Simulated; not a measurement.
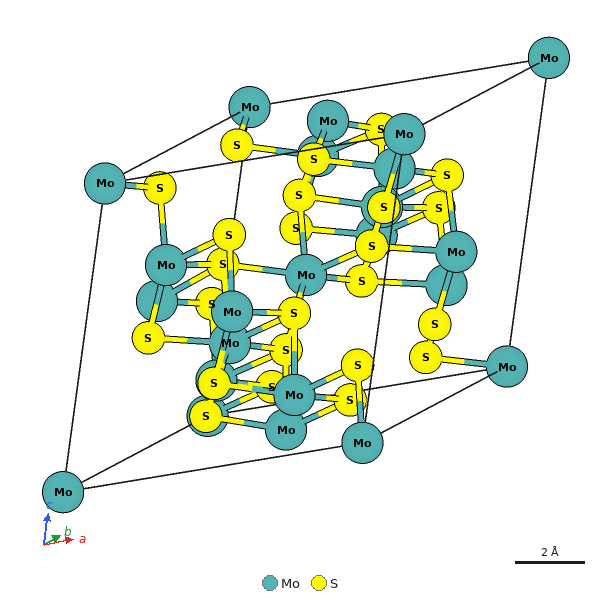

View slightly off an axis, drawn as a ball-and-stick model. The wireframe shows the supercell. The host is MoS$_{2}$, in a cell of 36 sites, and the cell is neutral.

> Where does the cell differ from the host, and how?

An interstitial molybdenum atom. It is bonded to six S in a trigonal prismatic arrangement at about 2.5 Å. Some metal-metal contacts may not be counted.

Setup: unnamed code, DFT PBE+D3(BJ), scalar-relativistic, plane waves, PAW; plane waves up to 420 eV, k-points on a 2×2×2 grid, Gaussian smearing of 0.01 eV, collinear spins.

> Does the calculation give a net moment?

No net moment in this solution.

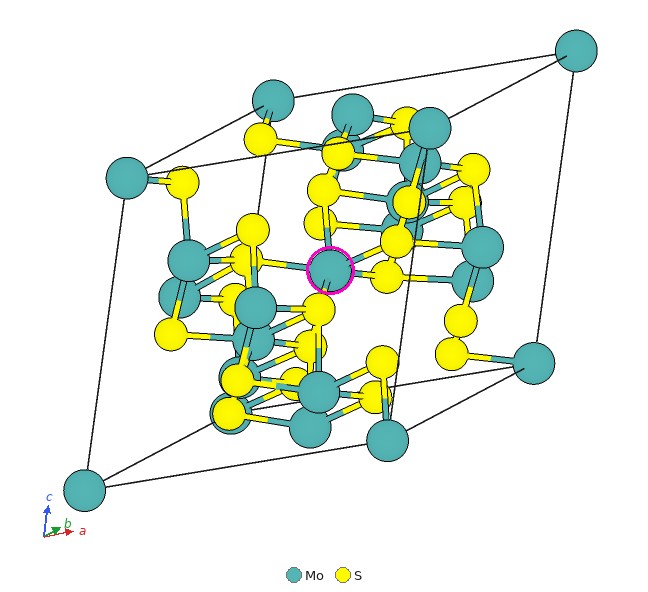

The same cell with a ring at the defect's site.

The atoms were relaxed in the host's cell with the program, DFT PBE+D3(BJ), scalar-relativistic, plane waves, PAW.

The PBE+D3(BJ) relaxation behind this (37 atoms in its input) needed 41 s of wall time on 4 threads of Intel Xeon Platinum 8488C (Sapphire Rapids), with a peak memory of 2.8 GiB. The machine was shared, so the time is rough. The program was a development build.
